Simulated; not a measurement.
Consider HgS.

The calculation's input:

```
crystal:
  lattice:
    - [0.0, 2.8707382304, 2.8707382304]
    - [2.8707382304, 0.0, 2.8707382304]
    - [2.8707382304, 2.8707382304, 0.0]
  atoms:
    - { symbol: Hg, position: [0.0, 0.0, 0.0] }
    - { symbol: S, position: [0.25, 0.25, 0.25] }
basis:
  ecutwfc: 420
kpoints:
  mp_grid: { grid: [12, 12, 12] }
hamiltonian:
  xc: pbe
scf:
  occupations: { method: gaussian, width: 0.1 }
output:
  forces: true
  stress: true
  eigenvalues: true
  write_density: true
  write_potential: true
  elf: true
  volumetric_format: npy
```

Run with:

```sh
dft run input.yaml --threads 1 --pin off --max-ram 2560MiB --backend cpu --events-out ev --progress --plain --runs-dir out
```

Below, planes, directions and counts refer to the conventional cell (a = 5.74 Å, b = 5.74 Å, c = 5.74 Å, α = 90.00°, β = 90.00°, γ = 90.00°).

Space group F-43m; changed on purpose from its base cell (volume × 0.88); computed pressure about 9 GPa in this cell.

Method: DFT PBE, scalar-relativistic, plane waves, PAW.

**What can the converged valence pseudo-density and electron localisation function tell about the bonding?**

Hg–S (2.49 Å): ρ is about 0.52 e/Å³ halfway; the ELF peaks at about 0.85 in the valence shell of S, 0.8 Å from its nucleus, and drops to about 0.20 between the two atoms.

**Metal or insulator at this level of theory?**

It has no gap at the Fermi level at this level of theory.

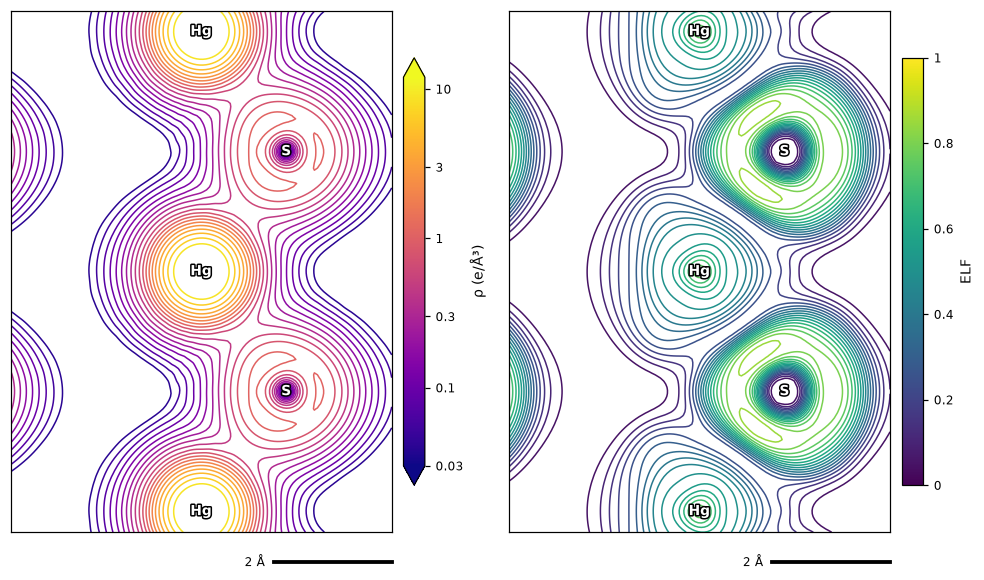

Computed valence pseudo-density and electron localisation function on the (110) plane of the conventional cell, in this order. 

In a PAW calculation such maps are meaningful between the atoms, not at the nuclei.

The PBE single point behind this (2 atoms in its input) took 2.6 s on one thread of AMD EPYC 9R45 (Zen 5). The host was shared, so the time is rough. The program was a development build.
